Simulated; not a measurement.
A periodic structure is given below.

```yaml
crystal:
  lattice:
    - [3.88620, 0.00000, 0.00000]
    - [0.00000, 10.21180, 0.00000]
    - [0.00000, 0.00000, 10.26240]
  atoms:
    - { symbol: Ta, position: [0.00000, 0.19710, 0.25000] }
    - { symbol: Ta, position: [0.50000, 0.30290, 0.75000] }
    - { symbol: Ta, position: [0.00000, 0.13455, 0.55906] }
    - { symbol: Ta, position: [0.50000, 0.36545, 0.05906] }
    - { symbol: Ta, position: [0.50000, 0.36545, 0.44094] }
    - { symbol: Ta, position: [0.00000, 0.13455, 0.94094] }
    - { symbol: N, position: [0.50000, 0.26322, 0.25000] }
    - { symbol: N, position: [0.00000, 0.23678, 0.75000] }
    - { symbol: N, position: [0.00000, 0.04701, 0.11949] }
    - { symbol: N, position: [0.50000, 0.45299, 0.61949] }
    - { symbol: N, position: [0.50000, 0.45299, 0.88051] }
    - { symbol: N, position: [0.00000, 0.04701, 0.38051] }
    - { symbol: N, position: [0.00000, 0.30862, 0.07378] }
    - { symbol: N, position: [0.50000, 0.19138, 0.57378] }
    - { symbol: N, position: [0.50000, 0.19138, 0.92622] }
    - { symbol: N, position: [0.00000, 0.30862, 0.42622] }
    - { symbol: Ta, position: [0.50000, 0.69710, 0.25000] }
    - { symbol: Ta, position: [0.00000, 0.80290, 0.75000] }
    - { symbol: Ta, position: [0.50000, 0.63455, 0.55906] }
    - { symbol: Ta, position: [0.00000, 0.86545, 0.05906] }
    - { symbol: Ta, position: [0.00000, 0.86545, 0.44094] }
    - { symbol: Ta, position: [0.50000, 0.63455, 0.94094] }
    - { symbol: N, position: [0.00000, 0.76322, 0.25000] }
    - { symbol: N, position: [0.50000, 0.73678, 0.75000] }
    - { symbol: N, position: [0.50000, 0.54701, 0.11949] }
    - { symbol: N, position: [0.00000, 0.95299, 0.61949] }
    - { symbol: N, position: [0.00000, 0.95299, 0.88051] }
    - { symbol: N, position: [0.50000, 0.54701, 0.38051] }
    - { symbol: N, position: [0.50000, 0.80862, 0.07378] }
    - { symbol: N, position: [0.00000, 0.69138, 0.57378] }
    - { symbol: N, position: [0.00000, 0.69138, 0.92622] }
    - { symbol: N, position: [0.50000, 0.80862, 0.42622] }
```

> Interpret the file: composition, symmetry and coordination.

The stoichiometry is Ta3N5. Space group Cmcm (No. 63), lattice base-centred orthorhombic. In the cell are 12 Ta, 20 N, which makes 4 formula units. Ta takes two kinds of site: 4c with six N at 2.04 to 2.14 Å; 8f with six N and one Ta (1.96 to 2.24 Å to N, 3.00 Å to Ta). N takes three kinds of site: 4c with four Ta at 2.06 to 2.22 Å; 8f with three Ta at 1.96 to 2.04 Å; 8f with four Ta at 2.03 to 2.24 Å. Some metal-metal contacts may not be counted. The bonds build a three-dimensional framework.

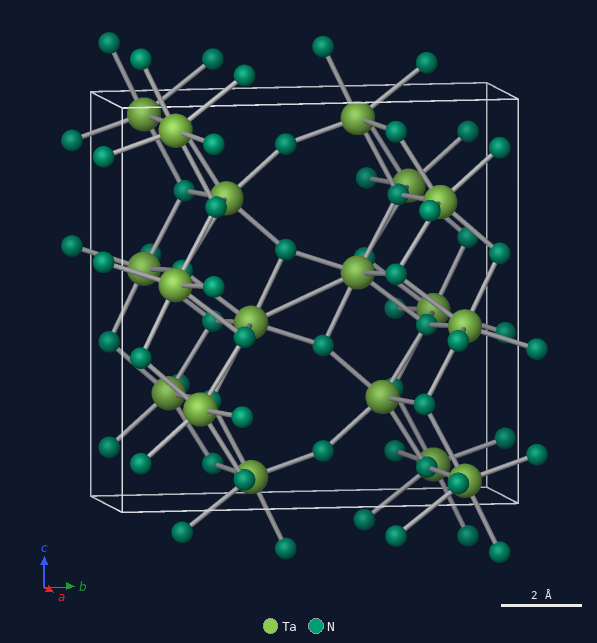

This ball-and-stick model is shown slightly off an axis. The conventional unit cell is outlined; an atom on or near a face, edge or corner is repeated at each equivalent position. Some neighbours outside the box are added.

Provenance: a structure as deposited in the Crystallography Open Database. Earlier steps of the study may have refined or changed the cell and positions. An electronic-structure calculation with the program was run on it.

At this level of theory the cell isn't at rest (compressed, at 5 GPa), so its distances can differ from those at equilibrium, the more so the softer the solid.

Time and hardware: the PBE single point behind this (16 atoms in its input) took 32 s (wall time) on one thread of Intel Xeon Platinum 8259CL (Skylake/Cascade Lake), with a peak memory of 0.7 GiB. Launch command: `dft run input.yaml --threads 1 --pin off --max-ram 2560MiB --backend cpu --events-out ev --progress --plain --runs-dir out`. The host was shared, so the time is rough. The program was a development build.
